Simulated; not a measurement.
The structure in question:

```
Ge Sb Te
1.0
     4.26661    0.00000    0.00000
    -2.13330    3.69499    0.00000
     0.00000    0.00000   17.50671
Ge Sb Te
1 4 4
Direct
  0.00000 0.00000 0.37274
  0.66667 0.33333 0.90301
  0.33333 0.66667 0.81391
  0.33333 0.66667 0.16617
  0.66667 0.33333 0.57931
  0.66667 0.33333 0.27873
  0.33333 0.66667 0.46676
  0.00000 0.00000 0.06843
  0.00000 0.00000 0.67705
```

Summarise the structure in words.

The formula is GeSb₄Te₄. The structure has P3m1 (No. 156) symmetry and a primitive hexagonal lattice. With Z = 1, the cell contains 1 Ge, 4 Sb, 4 Te. With all contacts inside bonding distance counted, the coordination numbers are Ge 6, Sb 3 to 6 (mean 5.2) and Te 3 to 6 (mean 5.2).

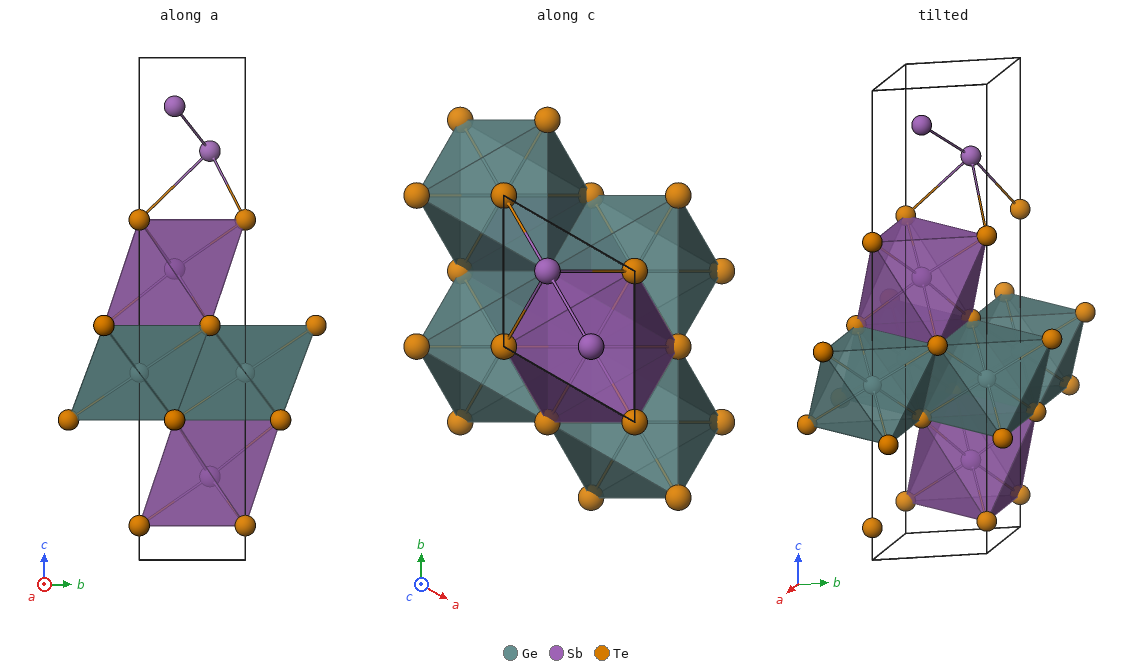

An orthographic polyhedral view of the structure, along the a axis, along the c axis and slightly off an axis. Lines trace the edges of the conventional unit cell. Some atoms of the next cells are drawn as well. Colours: germanium teal, antimony purple, tellurium orange.

Its origin is a structure listed in the Materials Project. The cell was then strained or its atoms displaced on purpose. The program was used for an electronic-structure calculation on it.

Run time: the PBEsol single point behind this (9 atoms in its input) needed 50 s (wall time) on 2 threads of Intel Xeon Platinum 8488C (Sapphire Rapids), with a peak memory of 1 GiB. Command: `dft run input.yaml --threads 2 --pin off --max-ram 5120MiB --backend cpu --events-out ev --progress --plain --runs-dir out`. The host was shared, and the program was a development build.
